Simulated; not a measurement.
Take the following structure.

```
CELL_PARAMETERS angstrom
6.28999 0.00000 0.00000
0.00000 6.28999 0.00000
0.00000 0.00000 6.28999
ATOMIC_POSITIONS crystal
Ag 0.00000 0.00000 0.00000
I 0.50000 0.00000 0.00000
Ag 0.00000 0.50000 0.50000
I 0.50000 0.50000 0.50000
Ag 0.50000 0.00000 0.50000
I 0.00000 0.00000 0.50000
Ag 0.50000 0.50000 0.00000
I 0.00000 0.50000 0.00000
```

**Work out the structure from the coordinates.**

The structure is one of AgI. The structure has Fm-3m (No. 225) symmetry and a face-centred cubic lattice. It belongs to the family called rock salt (NaCl type). The cell holds 8 atoms (4 Ag, 4 I), Z = 4. The Ag atoms are each bonded to six I in an octahedral arrangement at 3.14 Å. Each I atom has six Ag in an octahedral arrangement at 3.14 Å around it. The bonds build a three-dimensional framework.

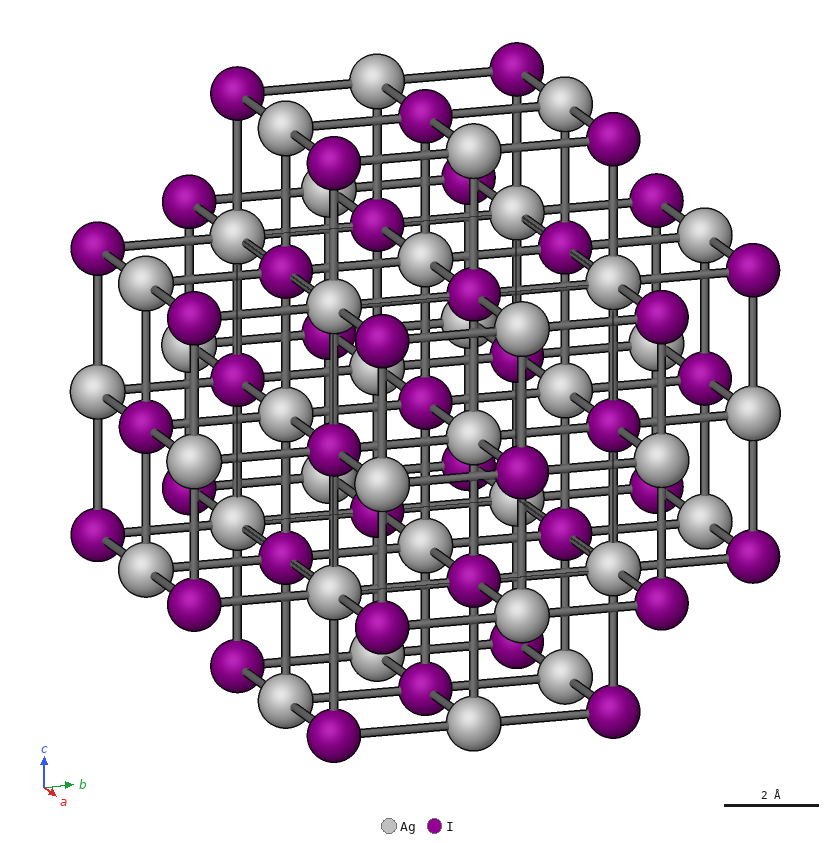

The image is a ball-and-stick drawing of a crystal, viewed slightly off an axis. The lines enclose the conventional unit cell; boundary atoms appear with their images. The bonded neighbours beyond the faces are included.

The structure comes from a structure listed in the Materials Project. The cell was then strained or its atoms displaced on purpose. The program was used for an electronic-structure calculation on it.

At this level of theory the cell isn't at rest (stretched, at -6 GPa), so its distances can differ from those at equilibrium, the more so the softer the solid.

Timing: the run behind this (2 atoms in its input) took 4.6 s of wall time on one thread (processor not recorded). The program was a development build.
